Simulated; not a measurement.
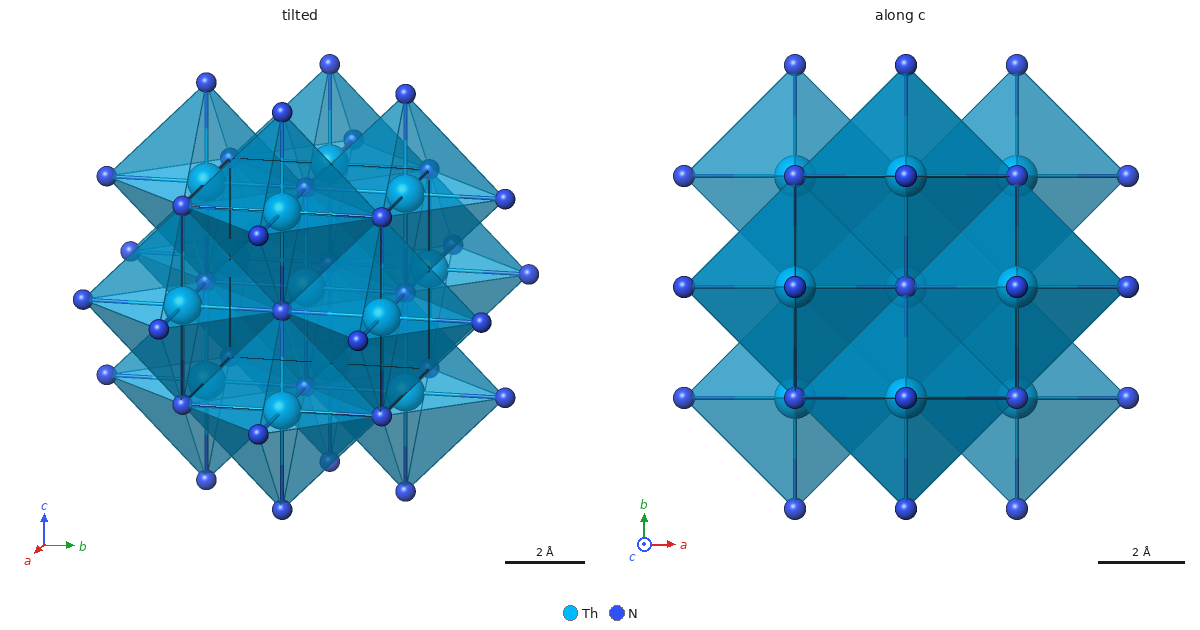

An orthographic polyhedral view of the structure, slightly off an axis and along the c axis. The wireframe shows the conventional unit cell. Some neighbours outside the box are added. Cell: a = 5.197 Å, b = 5.197 Å, c = 5.197 Å, α = 90.00°, β = 90.00°, γ = 90.00°.

The material is ThN. It takes space group Fm-3m (No. 225) on a face-centred cubic lattice. Its structure type: rock salt (NaCl type). It has 8 atoms to the cell (4 Th, 4 N). The polyhedra are ThN6 octahedra; they share corners and edges. Th is linked to six N in an octahedral arrangement at about 2.6 Å. N is linked to six Th in an octahedral arrangement at about 2.6 Å. The bonds build a three-dimensional framework.

Provenance: a structure as deposited in the Crystallography Open Database, scaled to 102.2 % of the listed volume; not relaxed. It went into a calculation with the program.

Timing: the run behind this (2 atoms in its input) took 11 s of wall time on one thread of Intel Xeon Platinum 8375C (Ice Lake). The host was shared, and the program was a development build.
